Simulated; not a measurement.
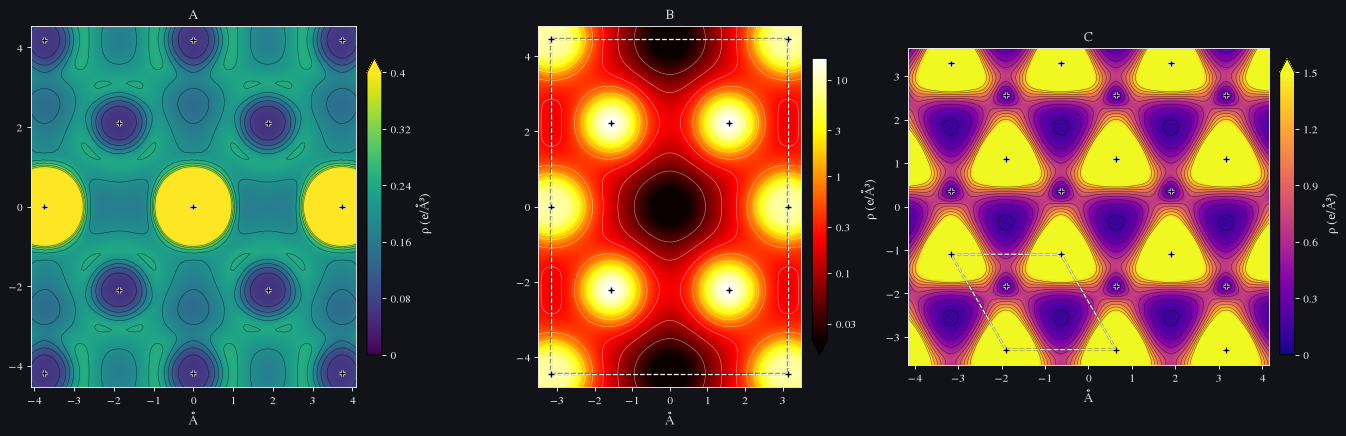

The valence charge density (pseudo) of 3 systems, each on a plane through atoms (crosses mark nuclei in the plane).

Theory: Kohn-Sham DFT of a periodic cell, r2SCAN, built-in PAW.

System 1: BN, the (001) plane of the conventional cell. Space group R3m; a structure from a database of computed crystals, not necessarily the ambient phase; computed pressure about −9 GPa in this cell.

```yaml
crystal:
  lattice:
    - [2.53517, 0.00000, 0.00000]
    - [-1.26759, 2.19552, 0.00000]
    - [0.00000, 0.00000, 10.25196]
  atoms:
    - { symbol: N, position: [0.66667, 0.33333, 0.00057] }
    - { symbol: N, position: [0.33333, 0.66667, 0.33390] }
    - { symbol: N, position: [0.00000, 0.00000, 0.66724] }
    - { symbol: B, position: [0.00000, 0.00000, 0.00033] }
    - { symbol: B, position: [0.66667, 0.33333, 0.33366] }
    - { symbol: B, position: [0.33333, 0.66667, 0.66700] }
```

System 2: Sn₂Ir, the (011) plane of the conventional cell. Space group Fm-3m; computed pressure about 5 GPa in this cell.

System 3: TiAl₃, the (010) plane of the conventional cell. Space group I4/mmm; a structure from a database of computed crystals, not necessarily the ambient phase; computed pressure about 8 GPa in this cell.

```xyz
8
Lattice="3.7442 0.0000 0.0000 0.0000 3.7442 0.0000 0.0000 0.0000 8.3866" Properties=species:S:1:pos:R:3 pbc="T T T"
Ti    0.0000    0.0000    0.0000
Ti    1.8721    1.8721    4.1933
Al    1.8721    0.0000    2.0966
Al    0.0000    1.8721    6.2899
Al    0.0000    1.8721    2.0966
Al    1.8721    0.0000    6.2899
Al    0.0000    0.0000    4.1933
Al    1.8721    1.8721    0.0000
```

Question: Which map belongs to which system?

Answer: Panel A is system 3, TiAl₃: the plane holds Ti and Al. Ti–Al (2.81 Å): ρ at the midpoint is about 0.22 e/Å³. Panel B is system 2, Sn₂Ir: the plane holds Ir and Sn. Sn–Ir (2.73 Å): the density is about 0.41 e/Å³ at the midpoint. Panel C is system 1, BN: the plane holds N and B. B–N (1.46 Å): the density is about 1.8 e/Å³ at the midpoint.

Cost: 3 timed runs behind this (r2SCAN single point; inputs of 2 to 4 atoms) needed 1.4 to 16 s of wall time each, on 1 to 2 threads of various AMD EPYC and Intel Xeon processors. Launch command of the longest: `dft run input.yaml --threads 1 --pin off --max-ram 3584MiB --backend cpu --events-out ev --progress --plain --runs-dir out`. The hosts were shared, and the program was a development build.
